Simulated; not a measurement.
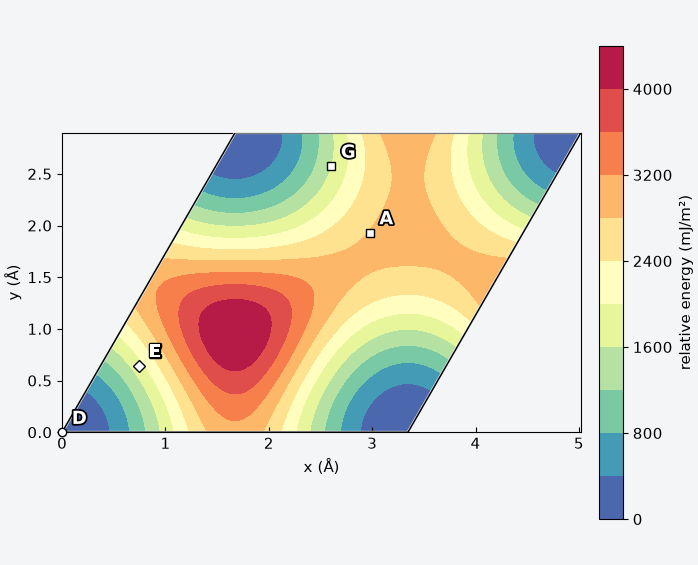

BAs (F-43m, No. 216; 6 atoms in the cell). Gamma surface: rigid slide across a plane, one fault a cell; the plane is (1 −1 1) of the conventional cell, and the faces at the cut hold As and B. Places are given modulo a cell vector. The map is drawn in real space over the plane of the slide. Nothing is relaxed (rigid halves, spacing across the cut fixed). The grid has 9 × 9 points; 19 points were computed and 62 follow by symmetry. Energies are in mJ/m², from the lowest grid point. The band gap closes in part of the range. All numbers below come from DFT LDA, scalar-relativistic, plane waves, PAW. Settings: cutoff 520 eV, k-mesh 9×9×4 in the order of the run's cell vectors, gaussian smearing 0.05 eV, no spin polarisation.

The picture shows filled contours, the outline of one cell of the plane, lettered points. Between grid points the surface is interpolated.

> What kind of point is each of D, E, G: minimum, saddle, maximum or slope?

D: minimum; E: on a slope; G: on a slope. (In these two coordinates alone; a stationary point may lie a little off the grid point.)

> Rank the lettered points by energy, lowest first.

D (0 mJ/m²), G (1586 mJ/m²), E (1834 mJ/m²), A (2810 mJ/m²).

The run behind this (6 atoms in its input) needed 13 min (wall time) on 2 threads of Arm Neoverse N1. The command was `dft run input.yaml --threads 2 --pin off --max-ram 4096MiB --backend cpu --events-out ev --progress --plain --runs-dir out`. The host was shared with other jobs. The program was a development build.
